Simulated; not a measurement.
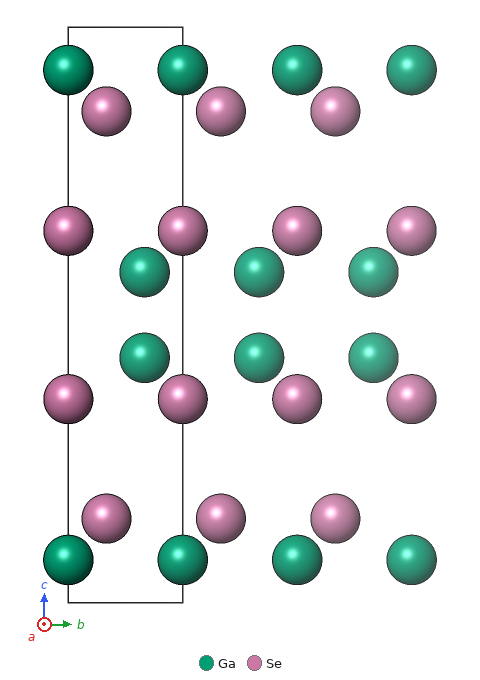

The picture looks along a close-packed row of the hexagonal mesh; c points upwards. Every atom sits on one of the three columns of the mesh; call them A, B, C in the order in which they first turn up. The sequence starts with the first layer at or above the cell's origin.

GaSe: coordinates from a relaxation with DFT PBEsol, scalar-relativistic, plane waves, PAW.

Q: Give the sequence of layers in one repeat, with element and column.

A: Ga(A) – Se(B) – Se(A) – Ga(C) – Ga(C) – Se(A) – Se(B) – Ga(A) (eight layers in 16.32 Å).

Run time: a run of the PBEsol cell relaxation behind this needed 4.8 min (wall time) on 2 threads of Arm Neoverse N1. Shared host; development build.
